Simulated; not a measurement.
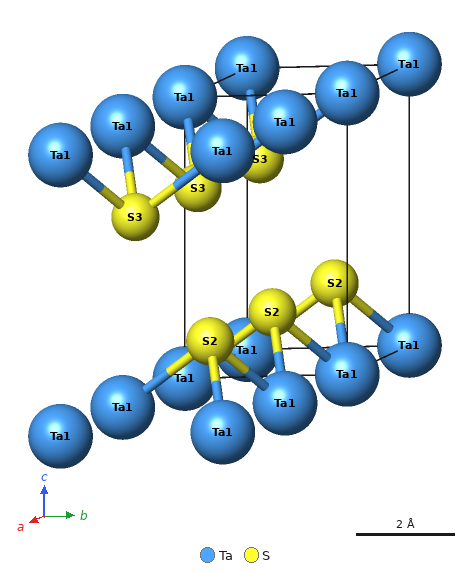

A crystal of TaS2 (set up in P-3m1), before the relaxation. The picture is a ball-and-stick view of the cell of the calculation, repeated 3 × 1 × 1 with one cell outlined, seen slightly off an axis.

Case: film's bulk on the substrate's plane, third vector and atoms relaxed.

All numbers below come from DFT PBEsol, scalar-relativistic, plane waves, PAW.

Input
```yaml
crystal:
  lattice:
    - [3.3514523473, 0.0, 0.0]
    - [-1.6757261736, 2.9024428723, 0.0]
    - [0.0, 0.0, 5.8634453465]
  atoms:
    - { symbol: Ta, position: [0.0, 0.0, 0.0] }
    - { symbol: S, position: [0.3333333333, 0.6666666667, 0.2595914983] }
    - { symbol: S, position: [0.6666666667, 0.3333333333, 0.7404085017] }
basis:
  ecutwfc: 420
kpoints:
  mp_grid: { grid: [12, 12, 6] }
hamiltonian:
  xc: pbesol
scf:
  occupations: { method: gaussian, width: 0.1 }
output:
  forces: true
  stress: true
  eigenvalues: true
relax:
  adjacent_minimum: "off"
  f_tol: 0.01
  max_steps: 50
  cell: { fix: [a, b, gamma], stress_tol: 0.1 }
```

**What does the optimiser find from here?**

Over 2 accepted moves (3 points after the start) the energy falls by 0.2 meV per atom. Largest force component: 0.045 eV/Å at the start, 0.0012 eV/Å at the end. The pressure goes from −0.92 to −1.28 GPa. The SCF was repeated once at an unchanged geometry on a basis and grid sized afresh for the cell, which shifted the energy by less than 0.05 meV per atom at most. The largest moves relative to the cell, 0.011 Å, are those of S2 and S3. S3 goes along +c. Ta stays in place. The drawn cell changes as follows: a = b unchanged at 3.351 Å, c 5.863 → 5.920 Å (+1.0 %); the volume changes by +1.0 %. The space group stays P-3m1 (No. 164).

The end point in the same view:

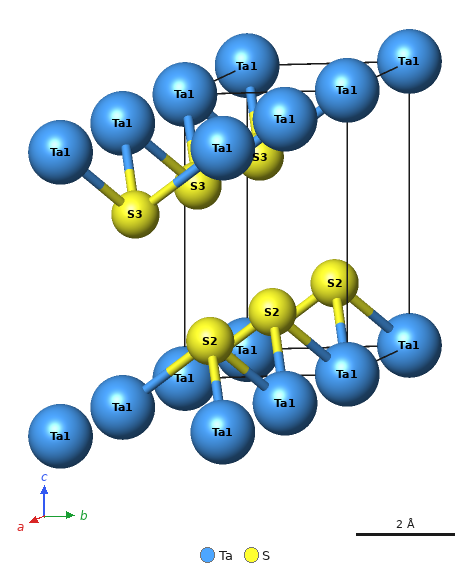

The PBEsol cell relaxation behind this (3 atoms in its input) took 10 s of wall time on one thread (processor not recorded). The program was a development build.
